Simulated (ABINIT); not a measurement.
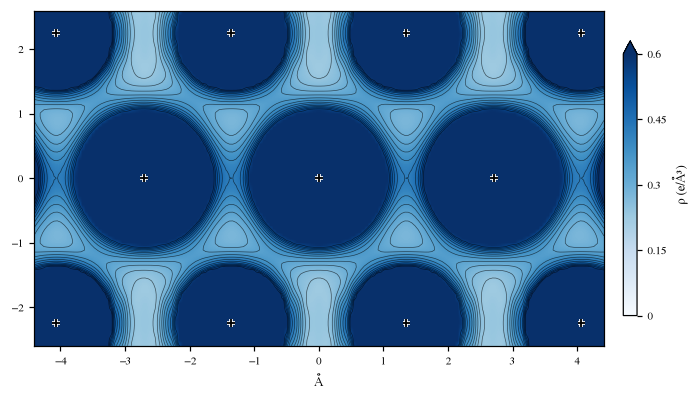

The valence electron density on a plane through atoms (crosses mark nuclei in the plane).

These are results of Kohn-Sham DFT of a periodic cell, PBEsol, JTH PAW PBE v2.0 (ABINIT 10.8.3), not measurements.

Candidates:
A. NiPt, a = 2.71 Å, b = 2.71 Å, c = 3.58 Å, α = 90.00°, β = 90.00°, γ = 90.00°. Space group P4/mmm; a cell that goes back to a database of computed crystals (as listed there, or changed since), not necessarily the ambient phase; computed pressure about −4 GPa in this cell; spin-polarised.
B. FeBO3, a = 4.63 Å, b = 4.63 Å, c = 14.49 Å, α = 90.00°, β = 90.00°, γ = 120.00°. Space group R-3c; not relaxed (largest force 1.1 eV/Å); computed pressure about −19 GPa in this cell; spin-polarised.

Q: Which candidate gave the map?

A: Candidate A: NiPt on the (011̄) plane of the conventional cell, which holds Pt and Ni. Ni–Pt (2.62 Å): ρ at the midpoint is about 0.37 e/Å³. Ni–Ni (2.71 Å): ρ at the midpoint is about 0.24 e/Å³.

Wall-clock times: PBEsol band structure (10 atoms), 4.4 min on 4 MPI ranks of Arm Neoverse V1; PBEsol single point (2 atoms), 7.8 min on one thread of Arm Neoverse V2. Launch command of the longer: `abinit run.abi > log 2>&1`. Each time covers all that its run computed. The hosts were shared with other jobs.
